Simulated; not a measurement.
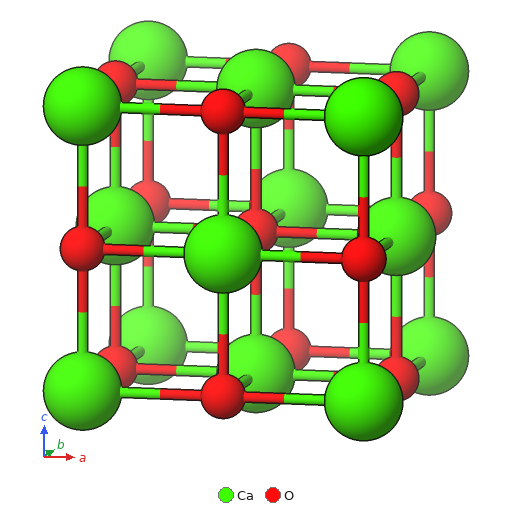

System: CaO, space group Fm-3m (No. 225). The picture shows the cell.

Starting cell:
```yaml
crystal:
  lattice:
    - [4.89800, 0.00000, 0.00000]
    - [0.00000, -4.89800, 0.00000]
    - [0.00000, 0.00000, -4.89800]
  atoms:
    - { symbol: Ca, position: [0.00000, 0.50000, 0.50000] }
    - { symbol: Ca, position: [0.50000, 0.00000, 0.50000] }
    - { symbol: Ca, position: [0.50000, 0.50000, 0.00000] }
    - { symbol: Ca, position: [0.00000, 0.00000, 0.00000] }
    - { symbol: O, position: [0.50000, 0.00000, 0.00000] }
    - { symbol: O, position: [0.00000, 0.50000, 0.00000] }
    - { symbol: O, position: [0.00000, 0.00000, 0.50000] }
    - { symbol: O, position: [0.50000, 0.50000, 0.50000] }
```

Method: one atom of a crystal moved along a line, all else fixed, by plane-wave density functional theory with PAW datasets, free energies less that of the undisturbed cell; scalar-relativistic. Level: LDA, no spin polarisation.

| setting | value |
| --- | --- |
| wave cutoff | 420 eV |
| k mesh | 6×6×6 |
| occupations | Gaussian |
| smearing width | 0.05 eV |
| k shift | (0, 0, 0) (mesh steps) |
| start | as given |
| moved atom | 5 |
| direction | (0, 0, 1) (Cartesian unit vector) |

The points at displacement −0.4, 0.2 and 0.6 follow from computed ones by symmetry.

Describe the result: the energy change against displacement. The displacement takes the values −0.6, −0.4, −0.2, 0.0, 0.1, 0.2, 0.3, 0.4, 0.5, 0.6 Å.

The energy rises on both sides of the starting structure, which is therefore a minimum along this path. The energy change is 1.22 eV/cell at displacement −0.6 Å and 1.22 eV/cell at 0.6 Å; the lowest computed point is at displacement 0.0 Å (0.00 eV/cell), in a single well. The harmonic force constant k (E = k x²/2 near the start) is 3.77 eV/Å².

```tsv
displacement (Å)	energy change (eV/cell)
-0.6	1.22
-0.4	0.40
-0.2	0.08
0.0	0.00
0.1	0.02
0.2	0.08
0.3	0.20
0.4	0.40
0.5	0.72
0.6	1.22
```

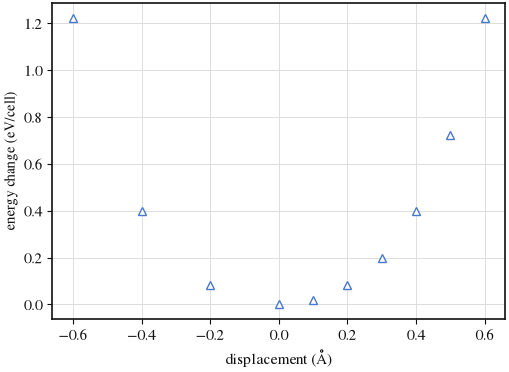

Limits of the calculation: reference crystal is not relaxed.

Cost: 7 of the runs behind this (LDA single point; inputs of 8 atoms) took 7.1 to 16 s of wall time each (median 15 s), on 2 threads (processor not recorded). Launch command: `dft run input.yaml --threads 2 --pin off --max-ram 2560MiB --backend cpu --events-out ev --progress --plain --runs-dir out`. The program was a development build.
